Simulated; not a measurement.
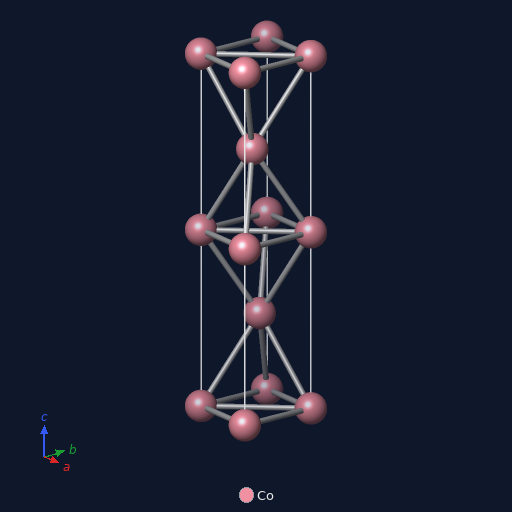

System: Co, space group P6_3/mmc (No. 194). The picture shows the cell.

Structure:
```yaml
crystal:
  lattice:
    - [2.45521, 0.00000, 0.00000]
    - [-1.22761, 2.12628, 0.00000]
    - [0.00000, 0.00000, 7.96484]
  atoms:
    - { symbol: Co, position: [0.00000, 0.00000, 0.00000] }
    - { symbol: Co, position: [0.33333, 0.66667, 0.25000] }
    - { symbol: Co, position: [0.00000, 0.00000, 0.50000] }
    - { symbol: Co, position: [0.66667, 0.33333, 0.75000] }
```

Displacement pattern for amplitude 1 (x, y, z for each atom, in the order of the cell):
| atom | x | y | z |
| --- | --- | --- | --- |
| Co1 | 0.00 | 0.00 | 0.00 |
| Co2 | 0.71 | 0.71 | 0.00 |
| Co3 | 0.00 | 0.00 | 0.00 |
| Co4 | −0.71 | −0.71 | 0.00 |

How it was computed, with an electronic-structure code: a normal mode of the cell frozen into a crystal at growing amplitude, by plane-wave density functional theory with PAW datasets, free energies less that of the undisturbed cell; scalar-relativistic. Level: PBEsol, collinear spin.

```tsv
setting	value
wave cutoff	420 eV
k mesh	24×24×6
occupations	Gaussian
smearing width	0.15 eV
k shift	(0, 0, 0) (mesh steps)
start	relaxed
```

What does the calculation give for the energy change and force along the mode against mode amplitude? The mode amplitude takes the values −0.20, −0.15, −0.10, 0.00, 0.05, 0.15, 0.20 Å.

The energy rises on both sides of the starting structure, which is therefore the lowest of these points. The energy change is 110.7 meV/cell at mode amplitude −0.20 Å and 133.0 meV/cell at 0.20 Å; the lowest computed point is at mode amplitude 0.00 Å (0.0 meV/cell). The force along the mode falls from 1.04 eV/Å at mode amplitude −0.20 Å to −1.36 eV/Å at 0.20 Å, and changes sign near 0.00 Å. The harmonic force constant k (E = k x²/2 near the start) is 6.13 eV/Å².

| mode amplitude, largest move (Å) | energy change (meV/cell) | force along the mode (eV/Å) |
| --- | --- | --- |
| −0.20 | 110.7 | 1.04 |
| −0.15 | 64.2 | 0.82 |
| −0.10 | 29.3 | 0.57 |
| 0.00 | 0.0 | 0.00 |
| 0.05 | 7.9 | −0.32 |
| 0.15 | 73.7 | −1.01 |
| 0.20 | 133.0 | −1.36 |

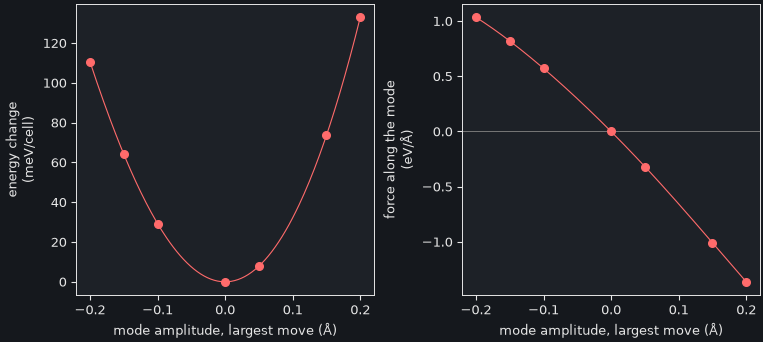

Note: state may not be the lowest.

Timing: 7 of the runs behind this (PBEsol single point; inputs of 4 atoms) took 67 to 71 s of wall time each (median 68 s), on 1 to 2 threads of AMD EPYC 7R43 (Zen 3) or AMD EPYC 9R45 (Zen 5). Launch command of the longest: `dft run input.yaml --threads 2 --pin off --max-ram 5120MiB --backend cpu --events-out ev --progress --plain --runs-dir out`. The hosts were shared with other jobs. The program was a development build.
